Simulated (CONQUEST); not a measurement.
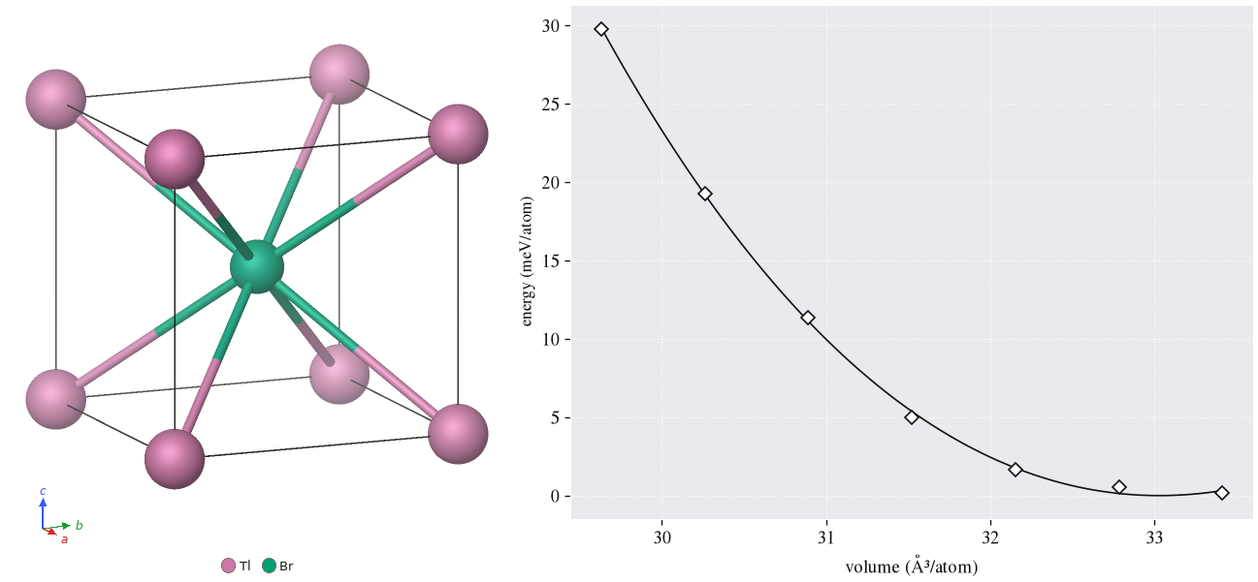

The plot gives the computed energy against volume for TlBr, space group Pm-3m (No. 221). The conventional cell is drawn beside the plot.

Starting cell:
```yaml
crystal:
  lattice:
    - [3.98000, 0.00000, 0.00000]
    - [0.00000, 3.98000, 0.00000]
    - [0.00000, 0.00000, 3.98000]
  atoms:
    - { symbol: Tl, position: [0.00000, 0.00000, 0.00000] }
    - { symbol: Br, position: [0.50000, 0.50000, 0.50000] }
```

Calculation (CONQUEST 1.3): DFT in numerical atomic orbitals with pseudopotentials, no spin polarisation; energies at scaled volumes of the given cell, shape and fractions fixed, counted from the fit's minimum, third-order Birch-Murnaghan fit. Level: PBE.

- k mesh: 7×7×7
- occupations: Fermi–Dirac
- smearing width: 0.05 eV
- potentials: PseudoDojo NC PBE
- program settings: basis DZP, grid points 40,40,40

This calculation gives: equilibrium volume 33.03 Å³/atom and bulk modulus 23.4 GPa.

Now Tl is replaced by Rb on all its sites, which gives RbBr in the same structure. How do these quantities change?

The equilibrium volume rises from 33.03 to 36.38 Å³/atom (+10 %) and the bulk modulus falls from 23.4 to 15.2 GPa (−35 %).

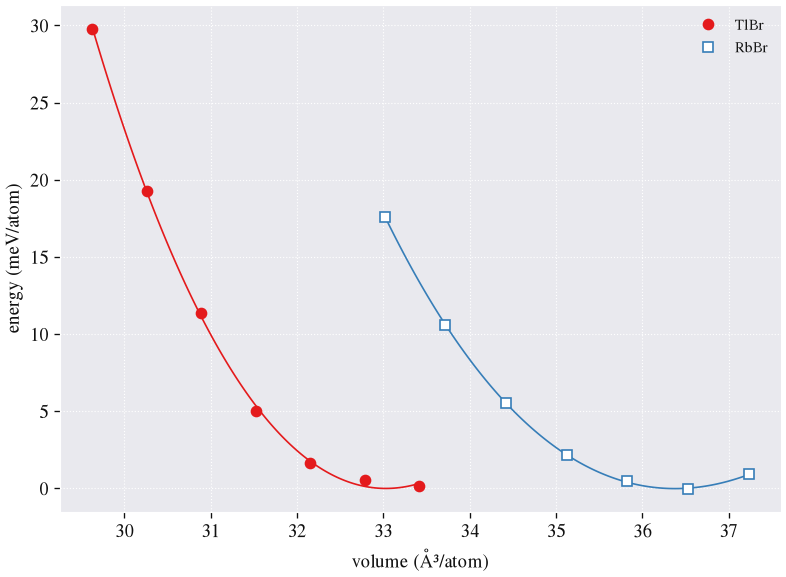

The two results together.

For TlBr, limits of the calculation: spin-orbit coupling left out, heavy elements.

V0 and the bulk modulus come from third-order Birch–Murnaghan fits.

Timing: of two timed runs behind this (PBE equation of state), the shorter needed 2.7 min of wall time and the longer 4.2 min, on one thread of AMD EPYC 9R45 (Zen 5) or Intel Xeon 6975P-C (Granite Rapids). The hosts were shared, so the times are rough.
